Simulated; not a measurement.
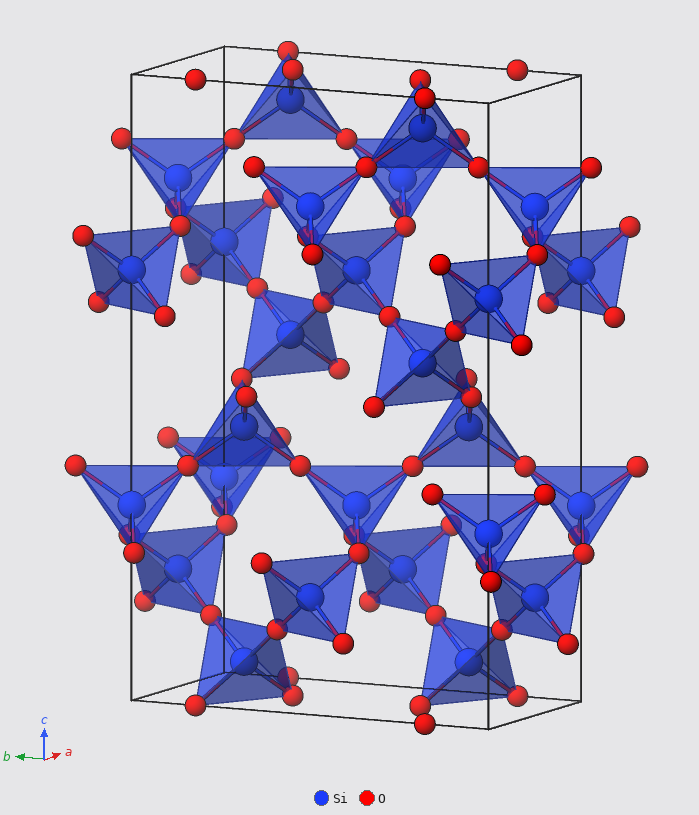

Crystal structure, polyhedral style, seen from a general direction. The conventional unit cell is outlined; an atom on or near a face, edge or corner is repeated at each equivalent position. A few atoms beyond the faces are included.

SiO2, space group Fddd (No. 70), a = 4.65 Å, b = 9.29 Å, c = 14.65 Å, α = 90.00°, β = 90.00°, γ = 90.00°.

The calculation used an electronic-structure code, DFT PBE, scalar-relativistic, plane waves, PAW, with wavefunction cutoff 420 eV, k-points about 0.26 Å⁻¹ apart, Gaussian smearing of 0.02 eV, no spin polarisation.

> How large a gap does the method give, if there is one?

An insulator at this level, with a gap of 5.88 eV on the k-mesh (the true edges may lie between mesh points, so the gap can be somewhat smaller).

Origin of the cell: a structure listed in the Materials Project. It was relaxed at fixed volume with DFT PBE, scalar-relativistic, plane waves, PAW.

At this level of theory the run's own cell isn't at rest (compressed, at 8 GPa), so its distances can differ from those at equilibrium, the more so the softer the solid.

Timing: the PBE fixed-volume relaxation behind this (12 atoms in its input) took 84 s on 2 threads of Arm Neoverse V1, with a peak memory of 0.58 GiB. Launch command: `dft run input.yaml --threads 2 --pin off --max-ram 5120MiB --backend cpu --events-out ev --progress --plain --runs-dir out`. The host was shared with other jobs. The program was a development build.
